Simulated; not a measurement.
## Phonon calculation, with input and output: Cu₃Sn

The run: phonon calculation of Cu₃Sn (Fm-3m, 4 atoms in the cell). Method and program: DFT PBEsol, scalar-relativistic, plane waves, PAW, no spin polarisation.

The structure derives from a Materials Project entry. It belongs to a series of runs on one base structure; here: zone-centre phonons at 15 GPa.

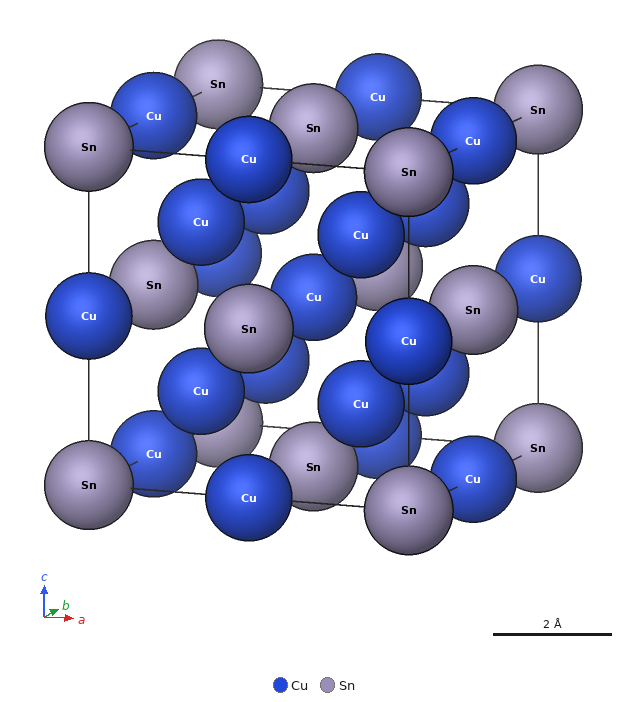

*The structure as given in the input (spheres-only view of the cell 4 times as large as that of the calculation, set on its symmetry axes, seen slightly off an axis).*

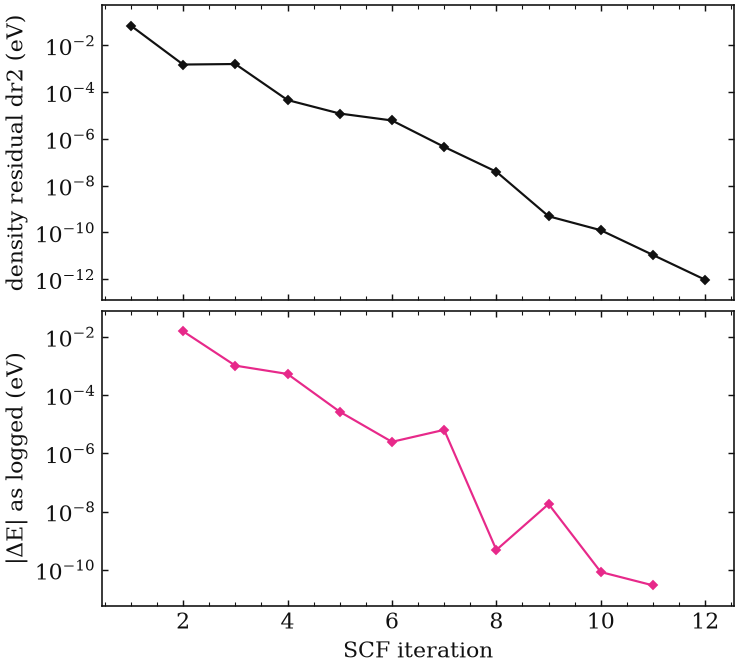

*Convergence of the self-consistent field: density residual dr2 and size of the energy change against the SCF iteration.*

The residual falls almost steadily, with no more than small rises.

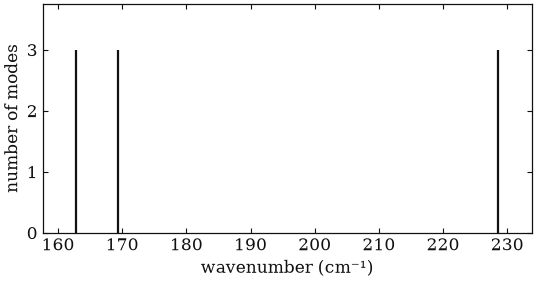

*Optical phonons at the zone centre (no LO–TO term); neighbouring modes closer than 3 cm⁻¹ are counted in one stick.*

9 modes from 163 to 229 cm⁻¹, none imaginary.

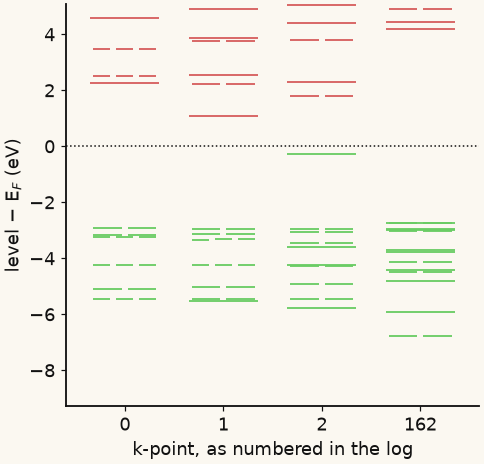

*Kohn–Sham levels near the Fermi level (dotted) at the few k-points that the log prints; levels within 0.02 eV of each other stand side by side.*

The system is metallic on the full mesh.

The input that produced these results follows, with the program's output.

### The input
```yaml
crystal:
  lattice:
    - [0.0, 2.9363618667, 2.9363618667]
    - [2.9363618667, 0.0, 2.9363618667]
    - [2.9363618667, 2.9363618667, 0.0]
  atoms:
    - { symbol: Cu, position: [0.5, 0.5, 0.5] }
    - { symbol: Cu, position: [0.75, 0.75, 0.75] }
    - { symbol: Cu, position: [0.25, 0.25, 0.25] }
    - { symbol: Sn, position: [0.0, 0.0, 0.0] }
basis:
  ecutwfc: 420
kpoints:
  mp_grid: { grid: [12, 12, 12] }
hamiltonian:
  xc: pbesol
scf:
  occupations: { method: fermi_dirac, width: 0.15 }
output:
  eigenvalues: true
phonons:
  method: dfpt
  eigenvectors: true
```

Command:
```bash
dft run input.yaml --threads 1 --pin off --max-ram 3072MiB --backend cpu --events-out ev --progress --plain --runs-dir out
```

### What the program printed
```
band count auto-derived: 44 (N_el = 71.0; filled up to band 36; 43 by the electrons, moments and atoms)
zone centre: on kpoints.mp_grid the ground state, and the responses unless they are solved on pairs of k-points, stand on 163 of the mesh's 1728 k-points, reduced under 8 symmetry operations, with k and −k counted as one. Each operation leaves every solved displacement unchanged or reverses it
Engine: dft, x86_64-unknown-linux-gnu
Pseudopotentials: kind: paw
Pseudopotential: Cu, paw, valence charge 19, recommended cutoff 420 eV (normal), Cu.paw
Pseudopotential: Sn, paw, valence charge 14, recommended cutoff 420 eV (normal), Sn.paw
Functional definition: PBEsol
  exchange = pbesol_x
  correlation = pbesol_c
Crystal: 4 atoms, lattice volume = 50.636 Å³
Basis set: ecut = 420 eV, 965 PW (Γ), exchange–correlation on 60×60×60 points (8 copies of the dense FFT grid, shifted against one another)
Bands: 44, of which v1, the nominal top of the filled ones, is band 36 counted from 1 (35 counted from 0)
Symmetry: 48 space group operations
k-points: 163 of 1728 (irreducible under 8 space group operations, time reversal used)
Non-local potential: Cu, projectors of the file, l = 0: 3, l = 1: 2, l = 2: 3, l = 3: 1
Non-local potential: Sn, projectors of the file, l = 0: 2, l = 1: 2, l = 2: 2, l = 3: 2
PAW form: soft (Blöchl's): semilocal exchange-correlation on the pseudo side does not see the compensation charge
PAW frozen core: Cu, regenerated for the run's functional, and the local potential with it (the file was generated under x = pbe(κ = 0.804, μ = 0.2195149727645171), c = pbe(β = 0.06672455060314922))
PAW frozen core: Sn, regenerated for the run's functional, and the local potential with it (the file was generated under x = pbe(κ = 0.804, μ = 0.2195149727645171), c = pbe(β = 0.06672455060314922))
PAW one-centre angular grid: Cu, 590 points (default); XC on 64 Gauss nodes
PAW one-centre angular grid: Sn, 590 points (default); XC on 64 Gauss nodes
Initial density: superposition of atomic densities (neutral atoms: chi_scale 0, normalization atom), corrected by the library's trained network
Initial wavefunctions: pseudopotential atomic-orbital guess
Functional: x = pbesol(κ = 0.804, μ = 0.12345679012345678), c = pbesol(β = 0.046)
SCF iter   1: F=—  HF=-25715.734909 eV  |F-HF|=—  |Δ(HF+E_count)|=         —  Δρ=1.59e-2  dr2=6.98e-2  ethr=1.77e-3  ⟨swp⟩=6.3  Hψ=26238  notcnv=0  defer=33
preconditioner: auto → Kerker (q_TF=auto, 2.886 Å⁻¹)  [metal: Δε(μ)=0.134 eV  Ē_g=14.523 eV  σ=0.150 eV  W_gap=0.22  n_scr=14 (ndim 8)  ℏωp=35.8 eV  f_vac=0.000  D(μ)=0.77/eV (n_scr^D=0)]
SCF iter   2: F=—  HF=-25715.719281 eV  |F-HF|=—  |Δ(HF+E_count)|=   1.56e-2  Δρ=2.11e-3  dr2=1.52e-3  ethr=9.84e-5  ⟨swp⟩=2.0  Hψ=11910  notcnv=0  defer=93
SCF iter   3: F=—  HF=-25715.718248 eV  |F-HF|=—  |Δ(HF+E_count)|=   1.03e-3  Δρ=2.01e-3  dr2=1.60e-3  ethr=2.14e-6  ⟨swp⟩=2.0  Hψ=10731  notcnv=0  defer=93
SCF iter   4: F=—  HF=-25715.717715 eV  |F-HF|=—  |Δ(HF+E_count)|=   5.33e-4  Δρ=2.89e-4  dr2=4.61e-5  ethr=2.14e-6  ⟨swp⟩=2.2  Hψ=8964  notcnv=0  defer=93
SCF iter   5: F=—  HF=-25715.717742 eV  |F-HF|=—  |Δ(HF+E_count)|=   2.69e-5  Δρ=1.37e-4  dr2=1.22e-5  ethr=6.49e-8  ⟨swp⟩=2.0  Hψ=9853  notcnv=0  defer=93
SCF iter   6: F=—  HF=-25715.717740 eV  |F-HF|=—  |Δ(HF+E_count)|=   2.48e-6  Δρ=1.37e-4  dr2=6.17e-6  ethr=1.72e-8  ⟨swp⟩=2.0  Hψ=10662  notcnv=0  defer=93
SCF iter   7: F=—  HF=-25715.717746 eV  |F-HF|=—  |Δ(HF+E_count)|=   6.41e-6  Δρ=2.54e-5  dr2=4.58e-7  ethr=8.70e-9  ⟨swp⟩=2.0  Hψ=10106  notcnv=0  defer=93
SCF iter   8: F=—  HF=-25715.717746 eV  |F-HF|=—  |Δ(HF+E_count)|=  4.80e-10  Δρ=7.05e-6  dr2=3.96e-8  ethr=6.45e-10  ⟨swp⟩=2.0  Hψ=10055  notcnv=0  defer=93
SCF iter   9: F=—  HF=-25715.717746 eV  |F-HF|=—  |Δ(HF+E_count)|=   1.81e-8  Δρ=1.01e-6  dr2=4.94e-10  ethr=5.57e-11  ⟨swp⟩=2.0  Hψ=10669  notcnv=0  defer=93
SCF iter  10: F=—  HF=-25715.717746 eV  |F-HF|=—  |Δ(HF+E_count)|=  8.37e-11  Δρ=4.53e-7  dr2=1.25e-10  ethr=1.00e-12  ⟨swp⟩=2.1  Hψ=10246  notcnv=0  defer=93
SCF iter  11: F=—  HF=-25715.717746 eV  |F-HF|=—  |Δ(HF+E_count)|=  2.91e-11  Δρ=1.36e-7  dr2=1.09e-11  ethr=1.00e-12  ⟨swp⟩=1.0  Hψ=6950  notcnv=0  defer=93
SCF iter  12: F=-25715.717746 eV  HF=-25715.717746 eV  |F-HF|=1.09e-11  |Δ(HF+E_count)|=    0.00e0  Δρ=5.90e-8  dr2=9.49e-13  ethr=1.00e-12  ⟨swp⟩=8.6  Hψ=34385  notcnv=0
SCF 1 converged in 12 iterations: F = -25715.717746 eV  dr2 = 9.49e-13
  greatest PAW one-centre occupation: 1.000 electrons in one spin orbital (limit 2), on the Cu atom at site 0 (counted from 0), in its partial waves of l = 0
DFPT response loops at Γ: preconditioner auto → Kerker (q_TF=auto, 2.886 Å⁻¹) (partly filled bands, converged f_vac=0.000); β = 1.00, the filter's whole step (`scf.mixing.beta` (0.50) is not read by the response loops under this deck's `scf.mixing.preconditioner`; to damp them name `kerker` or `kerker_dos`, under which they read `scf.mixing.beta`, and type it under 1.00, their step now; both keys bind the ground state too); Broyden in place of MSR1
SCF converged after 12 iterations
Free energy (F): -25715.717746 eV
Harris-Foulkes:  -25715.717746 eV  (|F-HF|=1.09e-11)
Internal energy: -25715.660524 eV  (E = F + TS)
E sigma→0 (E₀):  -25715.689135 eV
Entropy (-TS):   -0.057222 eV (-14.305 meV/atom)
Fermi energy:    18.836307 eV
--- Per-component energies (eV) ---
  E_band       = -993.806245
  E_kinetic    = 1097.634527
  E_local      = -12990.555084  (includes V_loc(G=0)·N_el)
  E_nonlocal   = 1153.448314
  E_hartree    = 5957.432386
  E_xc         = -649.563524
  E_vxc        = -447.822170  (∫ρ·V_xc dr)
  E_paw        = -8954.706138  (= ΣΔE_a)
  E_vpaw       = -1721.377520  (= ΣTr[D̂ρ^β])
  E_aug_tail   = 0.000797  (compensation charges beyond the density's cutoff)
  E_ewald      = -11330.255248
  E_core_change = 0.903446  (= ΣΔE_core)
  E_smearing   = -0.057222  (= −TS)
  E_closure    = -0.000000  (closes the sum)
  Σ components = -25715.717746   (vs F -25715.717746, Δ=0.00e0)
--- Band table (eV; the first three rows and the last of 163) ---
  k-point 0: bands = ["-94.5495", "-94.5476", "-94.0521", "-52.0865", "-52.0865", "-52.0865", "-52.0785", "-52.0785", "-52.0785", "-51.5861", "-51.5861", "-51.5861", "-3.1217", "-3.1217", "-3.1217", "-3.0508", "-3.0508", "6.1729", "13.3938", "13.3938", "13.3938", "13.7515", "13.7515", "14.6043", "14.6043", "14.6043", "15.5969", "15.5969", "15.5969", "15.6519", "15.6519", "15.9022", "15.9022", "21.0816", "21.3251", "21.3251", "21.3251", "22.3055", "22.3055", "22.3055", "23.3969", "24.0431", "24.0431", "24.0431"]
  k-point 1: bands = ["-94.5494", "-94.5477", "-94.0521", "-52.0865", "-52.0863", "-52.0863", "-52.0787", "-52.0787", "-52.0785", "-51.5862", "-51.5861", "-51.5861", "-3.1218", "-3.1207", "-3.1207", "-3.0505", "-3.0505", "6.2659", "13.3168", "13.3822", "13.3822", "13.7998", "13.7998", "14.5916", "14.5916", "14.6069", "15.4908", "15.5048", "15.5048", "15.7171", "15.7171", "15.8940", "15.8940", "19.9185", "21.0418", "21.0418", "21.3874", "22.5951", "22.5951", "22.7123", "23.7419", "23.9837", "23.9837", "24.7077"]
  k-point 2: bands = ["-94.5493", "-94.5478", "-94.0521", "-52.0863", "-52.0860", "-52.0860", "-52.0791", "-52.0791", "-52.0786", "-51.5863", "-51.5861", "-51.5861", "-3.1219", "-3.1180", "-3.1180", "-3.0494", "-3.0494", "6.5421", "13.0697", "13.3692", "13.3692", "13.9148", "13.9148", "14.5582", "14.5582", "14.5796", "15.2249", "15.3685", "15.3685", "15.7700", "15.7700", "15.8789", "15.8789", "18.5605", "20.6408", "20.6408", "21.1339", "22.6387", "22.6387", "23.2208", "23.8781", "24.3170", "24.3170", "26.7281"]
  k-point 162: bands = ["-94.5485", "-94.5485", "-94.0522", "-52.0898", "-52.0877", "-52.0829", "-52.0829", "-52.0763", "-52.0762", "-51.5864", "-51.5864", "-51.5854", "-3.1173", "-3.1173", "-3.0907", "-3.0579", "-3.0370", "9.5490", "12.0399", "12.0399", "12.8976", "14.0347", "14.3262", "14.3262", "14.4297", "14.6875", "14.6875", "15.0614", "15.1283", "15.7964", "15.7964", "15.8456", "15.8916", "16.0752", "16.0752", "16.1005", "23.0191", "23.2829", "23.7404", "23.7404", "30.0880", "30.0880", "30.6708", "31.2309"]
--- Phonons (Γ-DFPT): 3 representative perturbations + reference, on 163 of 1728 k-points (Σ response iterations 11) ---
  k mesh reduced under 8 symmetry operations, with k and −k counted as one. Each operation leaves every solved displacement unchanged or reverses it
  ASR residual: 5.492e-4 → 0.000e0 eV/Å²; symmetrization residual: 5.986e-6 eV/Å²
  ASR residual per site (eV/Å²): 3.65e-4 5.49e-4 5.49e-4 9.53e-5
  Γ frequencies (cm⁻¹): 0.00 0.00 0.00 162.85 162.85 162.85 169.41 169.41 169.41 228.59 228.59 228.59
  non-analytic LO–TO correction: not included (Born effective charges unavailable; polar crystals: no LO–TO splitting at Γ)
```

### Summary

- outcome: converged
- space group (tolerance 0.01 Å): Fm-3m (225)
- electrons treated: 71
- free energy: −25715.7177 eV
- Fermi energy: 18.836 eV
- gap on the k-point mesh: none (metallic)
- hardware: 1 thread of Intel Xeon (Sapphire Rapids), 192 GiB of memory available, shared host
- wall time: 2.9 min
- peak memory: 1.4 GiB

### Remarks

Results for this metal are sensitive to the k-point mesh.
